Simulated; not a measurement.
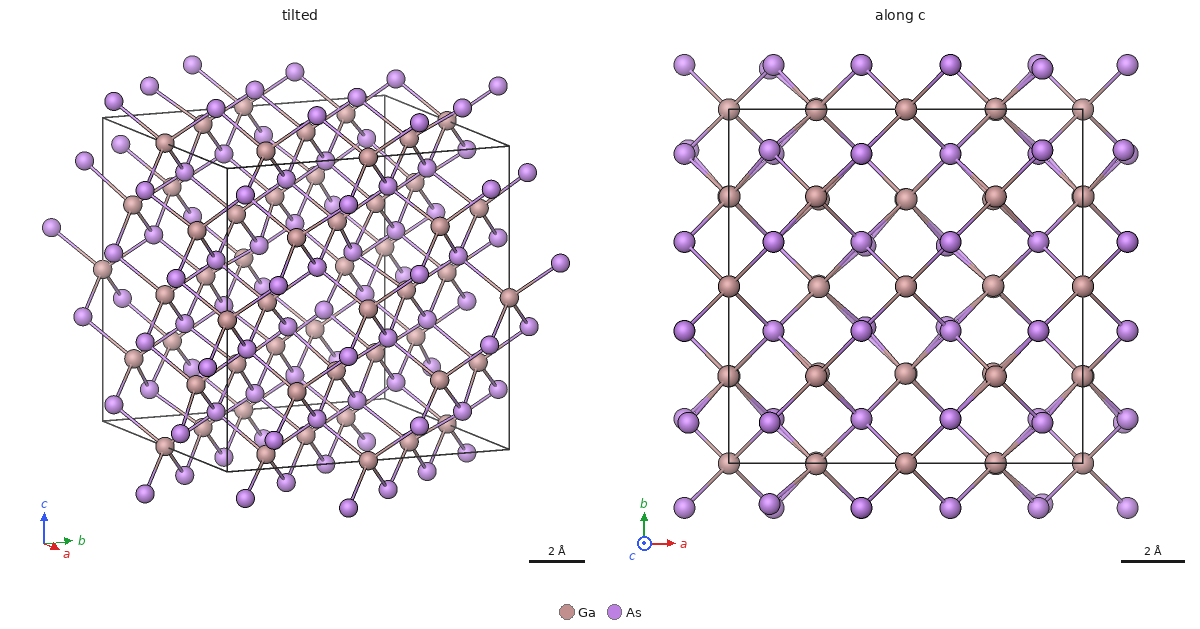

Ball-and-stick representation of a periodic structure, projected slightly off an axis and along the c axis. One drawn cell (a repeat of the simulation cell) is framed, with atoms on its boundary repeated. Some atoms of the next cells are drawn as well.

The composition is Ga15As16.

> Which atoms are bonded to Ga?

Four As in a tetrahedral arrangement at about 2.5 Å.

> Is the bonded network molecular, chain-like, layered or three-dimensional?

The bonds build a three-dimensional framework.

The structure comes from a structure listed in the Materials Project, repeated into a supercell with a point defect put in. The atoms were relaxed in a fixed cell with DFT PBEsol, scalar-relativistic, plane waves, PAW.

Timing: the PBEsol relaxation behind this (31 atoms in its input) took 2.6 min of wall time on 8 threads of Arm Neoverse V2, with a peak memory of 6.3 GiB. The host was shared, and the program was a development build.
